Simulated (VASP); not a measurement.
## A series of single points on MnSe

System: MnSe (F-43m, 2 atoms in the cell).
Method: Kohn-Sham DFT of a periodic cell, PBEsol, VASP PAW PBE potentials, recommended, spin-polarised (VASP 6.6.1).

The 7 runs differ only in the geometry, by an even scaling of the cell at fixed fractional positions. The structure derives from an entry of the Crystallography Open Database.

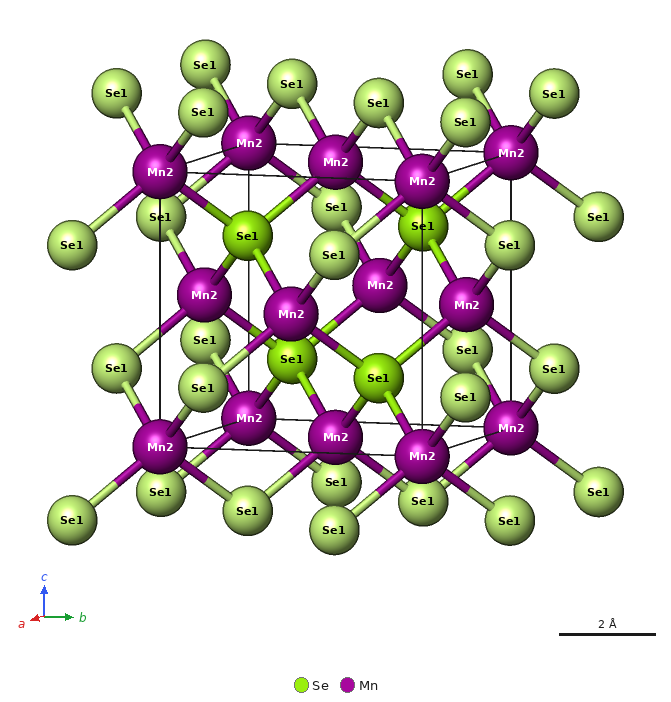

Figure 1. The structure of run 4 (ball-and-stick view of the cell 4 times as large as that of the calculation, set on its symmetry axes, seen slightly off an axis; neighbours outside the cell are drawn fainter; atoms are numbered from 1 in the order of the input). An atom can appear more than once, as a periodic image.

### INCAR of run 4
```
SYSTEM = MnSe
ALGO     = Normal         ! electronic algorithm
EDIFF    = 1E-7           ! SCF threshold, eV
ENCUT    = 520            ! plane-wave cutoff, eV
GGA      = PS             ! functional
ISIF     = 2              ! what is computed and relaxed
ISMEAR   = -1             ! smearing method
ISPIN    = 2              ! spin polarisation
LASPH    = .True.         ! aspherical terms in the spheres
LCHARG   = .False.        ! write CHGCAR
LMAXMIX  = 4              ! l up to which the mixer works
LORBIT   = 11             ! projections on sites
LREAL    = .False.        ! projectors in reciprocal space
LWAVE    = .False.        ! write WAVECAR
MAGMOM   = 0 4            ! initial moments
NBANDS   = 20             ! bands
NELM     = 100            ! most SCF steps
PREC     = Accurate       ! precision mode
SIGMA    = 0.05           ! smearing width, eV
```

### KPOINTS of run 4
```
k-points
0
Gamma
  8 8 8
  0 0 0
```

### POSCAR of run 4
```
MnSe
1.0
    0.0000000000      2.9100000000      2.9100000000
    2.9100000000      0.0000000000      2.9100000000
    2.9100000000      2.9100000000      0.0000000000
Se Mn
1 1
Direct
    0.7500000000      0.7500000000      0.7500000000
    0.0000000000      0.0000000000      0.0000000000
```

Command:
```bash
cat potpaw_PBE.64/Se/POTCAR potpaw_PBE.64/Mn_pv/POTCAR > POTCAR
mpirun -np 1 vasp_std > vasp.out
```

Run 6 differs from it as follows:
```diff
-    0.0000000000      2.9100000000      2.9100000000
-    2.9100000000      0.0000000000      2.9100000000
-    2.9100000000      2.9100000000      0.0000000000
+    0.0000000000      2.9482938651      2.9482938651
+    2.9482938651      0.0000000000      2.9482938651
+    2.9482938651      2.9482938651      0.0000000000
```

### Results, with one run withheld

```csv
run,volume per atom (Å³),"free energy per atom, from the lowest run given (meV)",pressure (GPa)
1,23.164,11.21,2.49
2,23.656,4.80,1.66
3,24.149,0.98,0.78
4,24.642,0.00,−0.18
5,25.135,1.93,−1.08
6,25.628,?,?
7,26.121,12.97,−2.52
```

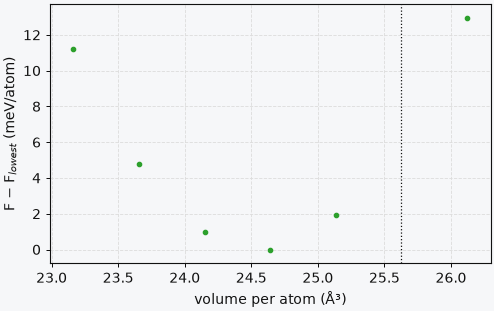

Figure 2. Free energy per atom of the runs given; the dotted line marks run 6.

Estimate the energy of run 6 from the others.

A cubic polynomial in V^(−2/3) (the Birch–Murnaghan form), fitted to the 6 runs given, misses them by at most 0.09 meV per atom. With x = V^(−2/3) − 0.11872 Å⁻², it reads F = 0.13351 + 401.73 x + 5.287e+05 x² − 7.3877e+06 x³ (meV per atom). At run 6 it gives 6.18 meV per atom, and the run itself gives 6.36. The slope of the fit gives a pressure −dF/dV of −1.82 GPa there, and the run prints −1.81 GPa. The fit has its minimum at 24.563 Å³ per atom, where V d²F/dV² gives 43.6 GPa: the bulk modulus at this level, since symmetry fixes the shape and the positions.

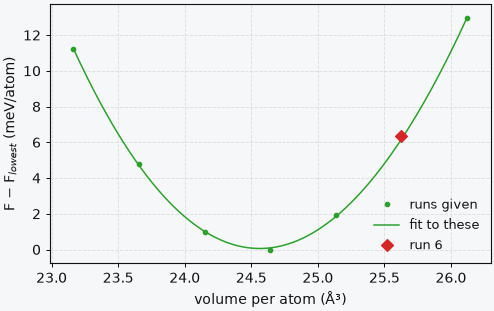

Figure 3. The fit and the withheld run.

### OSZICAR and lines of OUTCAR (run 6)
```
N       E                     dE             d eps       ncg     rms          rms(c)
DAV:   1     0.135451941931E+03    0.13545E+03   -0.10087E+04  2408   0.892E+02
DAV:   2    -0.743741867570E+01   -0.14289E+03   -0.13466E+03  2424   0.254E+02
DAV:   3    -0.147926921807E+02   -0.73553E+01   -0.72741E+01  2692   0.631E+01
DAV:   4    -0.148801777575E+02   -0.87486E-01   -0.87450E-01  2612   0.700E+00
DAV:   5    -0.148814470793E+02   -0.12693E-02   -0.12693E-02  2596   0.869E-01    0.924E+00
DAV:   6    -0.139520372218E+02    0.92941E+00   -0.65251E+00  2564   0.282E+01    0.980E+00
DAV:   7    -0.138784471083E+02    0.73590E-01   -0.74747E-01  2564   0.109E+01    0.523E+00
DAV:   8    -0.138774939384E+02    0.95317E-03   -0.34498E-02  2608   0.138E+00    0.263E+00
DAV:   9    -0.138707414805E+02    0.67525E-02   -0.15689E-02  2500   0.110E+00    0.291E-01
DAV:  10    -0.138716853207E+02   -0.94384E-03   -0.34675E-03  2468   0.432E-01    0.146E-01
DAV:  11    -0.138717695330E+02   -0.84212E-04   -0.41454E-04  2604   0.152E-01    0.872E-02
DAV:  12    -0.138718272635E+02   -0.57731E-04   -0.99299E-05  2496   0.876E-02    0.521E-02
DAV:  13    -0.138718345905E+02   -0.73269E-05   -0.10567E-05  2600   0.319E-02    0.309E-02
DAV:  14    -0.138718436253E+02   -0.90348E-05   -0.91670E-06  2460   0.184E-02    0.651E-03
DAV:  15    -0.138718446461E+02   -0.10208E-05   -0.59562E-07  2668   0.610E-03    0.246E-03
DAV:  16    -0.138718447395E+02   -0.93429E-07   -0.11429E-07  2244   0.232E-03
   1 F= -.13871845E+02 E0= -.13868614E+02  d E =-.646191E-02  mag=     4.9341
[... from OUTCAR:]
  free energy    TOTEN  =       -13.87184474 eV
  energy without entropy =      -13.86538282  energy(sigma->0) =      -13.86861378
 E-fermi :   3.3914     XC(G=0):  -9.1423     alpha+bet : -8.2092
  free  energy   TOTEN  =       -13.8718447395 eV
  energy  without entropy=      -13.8653828249  energy(sigma->0) =      -13.86861378
```

Wall-clock times with 2 atoms in the input: PBEsol equation of state (6 runs), 34 to 42 s each; PBEsol single point, 35 s. They ran on one MPI rank of AMD EPYC 9R45 (Zen 5). Each time covers all that its run computed. The hosts were shared with other jobs, which can slow a run.
